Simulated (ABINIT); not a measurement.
# Run report: PdPt, positron calculation (part 1 of 2)

The run: positron calculation of PdPt (R-3m, 2 atoms in the cell). Method and program: Kohn-Sham DFT of a periodic cell, PBEsol, JTH PAW PBE v2.0, no spin polarisation (ABINIT 10.8.3).

The structure derives from a Materials Project entry. Some settings of this run were made unusual or wrong on purpose.

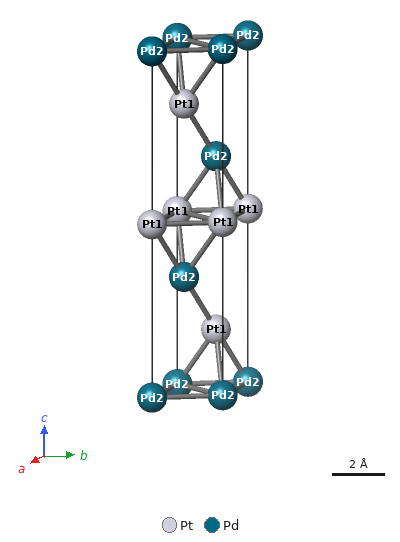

*The structure as given in the input (ball-and-stick view of the cell 3 times as large as that of the calculation, set on its symmetry axes, seen slightly off an axis; atoms are numbered from 1 in the order of the input).*

**Outcome**

| quantity | value |
| --- | --- |
| outcome | converged |
| space group (tolerance 0.01 Å) | R-3m (166) |
| electrons treated | 28 |
| free energy | −4241.4869 eV |
| positron lifetime (one of the program's estimates) | 108.3 ps |
| Fermi energy of the self-consistent step | 10.131 eV |
| gap on the k-point mesh | none (metallic) |
| pressure | −4.70 GPa |
| largest force (length of the vector) | under 0.001 eV/Å |
| hardware | 1 thread of Arm Neoverse V2, 24 GiB of memory available, shared host |
| wall time | 98 s |
| peak memory | 0.16 GiB |

**What went wrong**

Some settings of this run were drawn to be unusual or wrong (occopt2 set to 1 (from 2); nband2 set to 8 (from 1); occ2 removed). It converged; results that depend on the unusual settings are not reference values. Points of doubt noted for this run: PAW basis incomplete for positron.

**Input file**
```
# Datasets
ndtset 2

# Pseudopotentials
pp_dirpath "./"
pseudos "Pt.GGA_PBE-JTH.xml, Pd.GGA_PBE-JTH.xml"

# Structure
acell 4.8320469961 4.8320469961 4.8320469961 Angstrom
rprim
     0.2862971529     0.1652937383     0.9437753548
    -0.2862971529     0.1652937383     0.9437753548
     0.0000000000    -0.3305874766     0.9437753548
ntypat 2
znucl 78 46
natom 2
typat 1 2
xred
            1/2            1/2            1/2
            0.0            0.0            0.0

# Plane-wave basis
ecut 16.0
pawecutdg 32.0

# Exchange and correlation
ixc -116133

# SCF cycle
nstep 75

# Output
iomode 3
prteig 0
prtebands 0
prtwf 0

# Dataset 1: electrons
kptopt1 1
ngkpt1 8 8 8
nshiftk1 1
shiftk1 0.0 0.0 0.0
nband1 18
occopt1 3
tsmear1 0.00734986
tolvrs1 1.0e-10
prtden1 1

# Dataset 2: positron in the electrons' density
positron2 1
ixcpositron2 31
getden2 1
kptopt2 0
nkpt2 1
kpt2 0.0 0.0 0.0
nband2 8
occopt2 1
posocc2 1.0
toldfe2 1.0e-7
nline2 10
nnsclo2 2
optforces2 0
optstress2 0
prtden2 0
```

Run as:
```bash
abinit run.abi > log 2>&1
```

**What the program printed**
```
.Version 10.8.3 of ABINIT
 DATASET    1 : space group R-3 m (#166); Bravais hR (rhombohedral)
================================================================================
 Values of the parameters that define the memory need for DATASET  1.
     intxc =       0    ionmov =       0      iscf =      17    lmnmax =      18
     lnmax =       6     mgfft =      36  mpssoang =       3    mqgrid =    3001
     natom =       2  nloc_mem =       2    nspden =       1   nspinor =       1
    nsppol =       1      nsym =      12    n1xccc =       1    ntypat =       2
    occopt =       3   xclevel =       2
       mpw =         636          nfft =       46656          nkpt =          65
 PAW method is used; the additional fine FFT grid is defined by:
   mgfftf=        48    nfftf =    110592
================================================================================
================================================================================

 DATASET    2 : space group R-3 m (#166); Bravais hR (rhombohedral)
================================================================================
 Values of the parameters that define the memory need for DATASET  2.
     intxc =       0    ionmov =       0      iscf =      17    lmnmax =      18
     lnmax =       6     mgfft =      36  mpssoang =       3    mqgrid =    3001
     natom =       2  nloc_mem =       2    nspden =       1   nspinor =       1
    nsppol =       1      nsym =      12    n1xccc =       1    ntypat =       2
    occopt =       1   xclevel =       2
       mpw =         323          nfft =       46656          nkpt =           1
 PAW method is used; the additional fine FFT grid is defined by:
   mgfftf=        48    nfftf =    110592
================================================================================
================================================================================

--------------------------------------------------------------------------------
------------- Echo of variables that govern the present computation ------------
--------------------------------------------------------------------------------
 -outvars: echo values of preprocessed input variables --------
            acell      9.1312454501E+00  9.1312454501E+00  9.1312454501E+00 Bohr
              amu      1.95080000E+02  1.06420000E+02
             ecut      1.60000000E+01 Hartree
           getden1          0
           getden2          1
                       outvar_i_n : Printing only first  50 k-points.
              ixc     -116133
      ixcpositron1          1
      ixcpositron2         31
           jdtset        1    2
                       outvar_i_n : Printing only first  50 k-points.
           kptopt1          1
           kptopt2          0
         kptrlatt        8    0    0      0    8    0      0    0    8
          kptrlen1     4.18279932E+01
          kptrlen2     3.00000000E+01
            natom           2
            nband1         18
            nband2          8
           ndtset           2
            ngfft          36      36      36
          ngfftdg          48      48      48
             nkpt1         65
             nkpt2          1
            nline1          4
            nline2         10
           nnsclo1          0
           nnsclo2          2
            nstep          75
             nsym          12
           ntypat           2
                       prtocc : prtvol=0, do not print more k-points.
           occopt1          3
           occopt2          1
        optforces1          2
        optforces2          0
        optstress1          1
        optstress2          0
        pawecutdg      3.20000000E+01 Hartree
         positron1          0
         positron2          1
           prtden1          1
           prtden2          0
        prtebands           0
           prteig           0
            prtwf           0
            rprim      2.8629715290E-01  1.6529373830E-01  9.4377535480E-01
                      -2.8629715290E-01  1.6529373830E-01  9.4377535480E-01
                       0.0000000000E+00 -3.3058747660E-01  9.4377535480E-01
           shiftk1     0.00000000E+00  0.00000000E+00  0.00000000E+00
           shiftk2     5.00000000E-01  5.00000000E-01  5.00000000E-01
          spgroup         166
           toldfe1     0.00000000E+00 Hartree
           toldfe2     1.00000000E-07 Hartree
           tolvrs1     1.00000000E-10
           tolvrs2     0.00000000E+00
           tsmear1     7.34986000E-03 Hartree
           tsmear2     1.00000000E-02 Hartree
            typat      1  2
           useylm           1
                       outvars : Printing only first  50 k-points.
           xangst      0.0000000000E+00  0.0000000000E+00  6.8405503022E+00
                       0.0000000000E+00  0.0000000000E+00  0.0000000000E+00
            xcart      0.0000000000E+00  0.0000000000E+00  1.2926766622E+01
                       0.0000000000E+00  0.0000000000E+00  0.0000000000E+00
             xred      5.0000000000E-01  5.0000000000E-01  5.0000000000E-01
                       0.0000000000E+00  0.0000000000E+00  0.0000000000E+00
            znucl       78.00000   46.00000

================================================================================

 chkinp: Checking input parameters for consistency, jdtset=   1.

 chkinp: Checking input parameters for consistency, jdtset=   2.

================================================================================
== DATASET  1 ==================================================================

--- !DatasetInfo
iteration_state: {dtset: 1, }
dimensions: {natom: 2, nkpt: 65, mband: 18, nsppol: 1, nspinor: 1, nspden: 1, mpw: 636, }
cutoff_energies: {ecut:  16.0, pawecutdg:  32.0, }
electrons: {nelect:   2.80000000E+01, charge:   0.00000000E+00, occopt:   3.00000000E+00, tsmear:   7.34986000E-03, }
meta: {optdriver: 0, ionmov: 0, optcell: 0, iscf: 17, paral_kgb: 0, }
...

 Real(R)+Recip(G) space primitive vectors, cartesian coordinates (Bohr,Bohr^-1):
 R(1)=  2.6142496  1.5093377  8.6178444  G(1)=  0.1912595  0.1104237  0.0386794
 R(2)= -2.6142496  1.5093377  8.6178444  G(2)= -0.1912595  0.1104237  0.0386794
 R(3)=  0.0000000 -3.0186754  8.6178444  G(3)=  0.0000000 -0.2208474  0.0386794
 Unit cell volume ucvol=  2.0402499E+02 bohr^3
 Angles (23,13,12)=  3.32728025E+01  3.32728025E+01  3.32728025E+01 degrees

 Coarse grid specifications (used for wave-functions):

 getcut: wavevector=  0.0000  0.0000  0.0000  ngfft=  36  36  36
         ecut(hartree)=     16.000   => boxcut(ratio)=   2.18955

 Fine grid specifications (used for densities):

 getcut: wavevector=  0.0000  0.0000  0.0000  ngfft=  48  48  48
         ecut(hartree)=     32.000   => boxcut(ratio)=   2.06433

--- Pseudopotential description ------------------------------------------------
- pspini: atom type   1  psp file is ./Pt.GGA_PBE-JTH.xml
 Pseudopotential format is: paw10
 basis_size (lnmax)=  6 (lmn_size= 18), orbitals=   0   0   1   1   2   2
 Spheres core radius: rc_sph= 2.51621648
 Shapefunction is SIN type: shapef(r)=[sin(pi*r/rshp)/(pi*r/rshp)]**2
 Radius for shape functions =  2.25451594
 Compensation charge density is not taken into account in XC energy/potential

- pspini: atom type   2  psp file is ./Pd.GGA_PBE-JTH.xml
 Pseudopotential format is: paw10
 basis_size (lnmax)=  6 (lmn_size= 18), orbitals=   0   0   1   1   2   2
 Spheres core radius: rc_sph= 2.51164926
 Shapefunction is SIN type: shapef(r)=[sin(pi*r/rshp)/(pi*r/rshp)]**2
 Radius for shape functions =  2.51164926
 Compensation charge density is not taken into account in XC energy/potential

   2.16801070E+03                                ecore*ucvol(ha*bohr**3)
--------------------------------------------------------------------------------

================================================================================

--- !BeginCycle
iteration_state: {dtset: 1, }
solver: {iscf: 17, nstep: 75, nline: 4, wfoptalg: 10, }
tolerances: {tolvrs: 1.00E-10, }
...

     iter   Etot(hartree)      deltaE(h)  residm     nres2
 ETOT  1  -150.26751747422    -1.503E+02 5.030E+01 1.642E+02
 ETOT  2  -156.03532579330    -5.768E+00 6.684E-02 1.225E+02
 ETOT  3  -155.87557060041     1.598E-01 8.245E-02 2.080E+01
 ETOT  4  -155.88128533813    -5.715E-03 3.825E-02 1.932E+01
 ETOT  5  -155.87952022114     1.765E-03 1.629E-02 1.112E+01
 ETOT  6  -155.86977964352     9.741E-03 1.138E-02 7.869E-01
 ETOT  7  -155.87178419928    -2.005E-03 2.964E-03 1.473E-01
 ETOT  8  -155.87225418258    -4.700E-04 3.193E-03 5.066E-01
 ETOT  9  -155.87204565502     2.085E-04 3.274E-03 2.530E-01
 ETOT 10  -155.87174490709     3.007E-04 1.622E-03 1.472E-02
 ETOT 11  -155.87177412606    -2.922E-05 9.394E-04 1.038E-02
 ETOT 12  -155.87176821146     5.915E-06 6.010E-04 2.152E-03
 ETOT 13  -155.87176792239     2.891E-07 3.487E-04 9.256E-04
 ETOT 14  -155.87176861327    -6.909E-07 3.260E-04 1.508E-04
 ETOT 15  -155.87176895676    -3.435E-07 2.993E-04 3.155E-05
 ETOT 16  -155.87176895949    -2.724E-09 2.674E-04 7.256E-07
 ETOT 17  -155.87176897491    -1.542E-08 2.380E-04 1.223E-06
 ETOT 18  -155.87176897495    -3.794E-11 2.031E-04 7.801E-07
 ETOT 19  -155.87176897496    -1.384E-11 1.766E-04 3.938E-07
 ETOT 20  -155.87176897477     1.923E-10 1.454E-04 8.510E-08
 ETOT 21  -155.87176897489    -1.237E-10 1.248E-04 4.661E-08
 ETOT 22  -155.87176897490    -6.281E-12 9.972E-05 2.837E-08
 ETOT 23  -155.87176897480     1.023E-10 8.493E-05 5.337E-10
 ETOT 24  -155.87176897481    -1.194E-11 6.631E-05 8.170E-10
 ETOT 25  -155.87176897482    -7.191E-12 5.632E-05 5.249E-11

 At SCF step   25       nres2   =  5.25E-11 < tolvrs=  1.00E-10 =>converged.

 Cartesian components of stress tensor (hartree/bohr^3)
  sigma(1 1)=  1.38603083E-04  sigma(3 2)=  0.00000000E+00
  sigma(2 2)=  1.38603080E-04  sigma(3 1)=  0.00000000E+00
  sigma(3 3)=  2.02317876E-04  sigma(2 1)=  0.00000000E+00
```
